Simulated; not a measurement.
H₂Ru₂₂N (slab)

```
Ru N H
1.0
     9.34474    0.00000    0.00000
    -2.33619    4.47398    0.00000
     0.00000    0.00000   26.04407
Ru N H
22 1 2
Direct
  0.61743 0.13639 0.32637
  0.11743 0.13639 0.32637
  0.56440 0.59095 0.35106
  0.06440 0.59095 0.35106
  0.84471 0.04550 0.37575
  0.34471 0.04550 0.37575
  0.79168 0.50006 0.40044
  0.29168 0.50006 0.40044
  0.07199 0.95461 0.42513
  0.57199 0.95461 0.42513
  0.01895 0.40771 0.44937
  0.51885 0.40842 0.44947
  0.29553 0.86240 0.47349
  0.79818 0.86319 0.47448
  0.24837 0.32059 0.49928
  0.74849 0.32026 0.49932
  0.52828 0.77369 0.52439
  0.02806 0.77651 0.52371
  0.47130 0.21995 0.54607
  0.96875 0.22606 0.54804
  0.75210 0.67051 0.56767
  0.26171 0.68255 0.56926
  0.09047 0.37885 0.61852
  0.12540 0.23669 0.63597
  0.03349 0.45004 0.64430
```

Relaxed with some atoms or directions held in place (force components of up to 1.6 eV/Å remain); computed without spin polarisation.

The calculation used an electronic-structure code, DFT PBE+D3(BJ), scalar-relativistic, plane waves, PAW.

What will maps of the valence pseudo-density and electron localisation function show?

Answer. N–H (1.02 Å): ρ at the midpoint is about 2.9 e/Å³; the ELF climbs to about 1 towards the hydrogen, as it does in any bond to H; a covalent bond by its length.

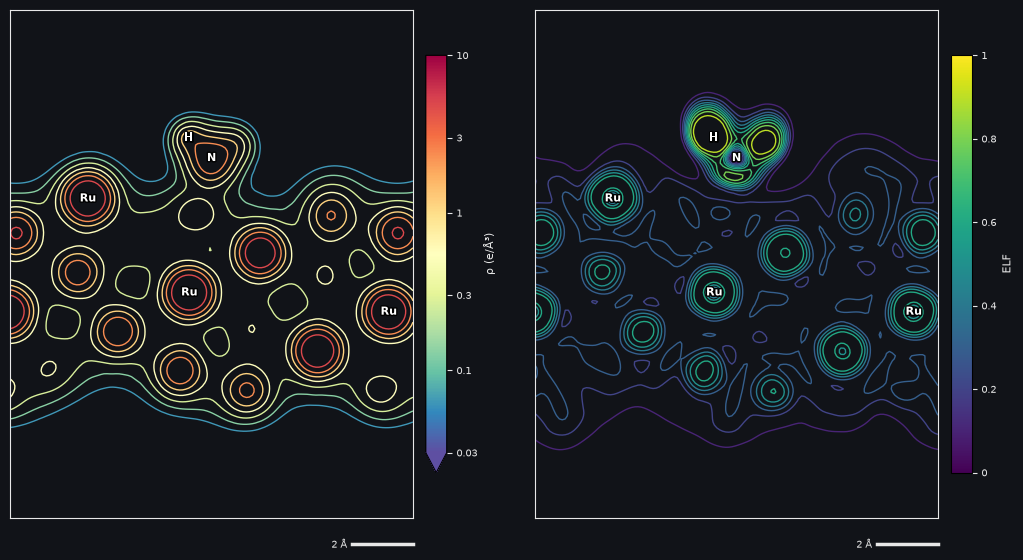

Computed valence pseudo-density and electron localisation function on the (110) plane of the calculation cell, a cut from vacuum to vacuum, in this order. Atoms just off the plane (Ru, 0.3 Å away and H, 0.4 Å away) can leave unmarked features too.

The density is the valence pseudo-density of a PAW calculation; it isn't the true density close to the nuclei.

Run time: a run of the PBE+D3(BJ) relaxation behind this (25 atoms in its input) needed 69 min of wall time on 8 threads of Arm Neoverse V1, with a peak memory of 8.6 GiB. Launch command: `dft run input.yaml --threads 8 --pin off --max-ram 22528MiB --backend cpu --events-out ev --progress --plain --runs-dir out`. The host was shared, and the program was a development build.
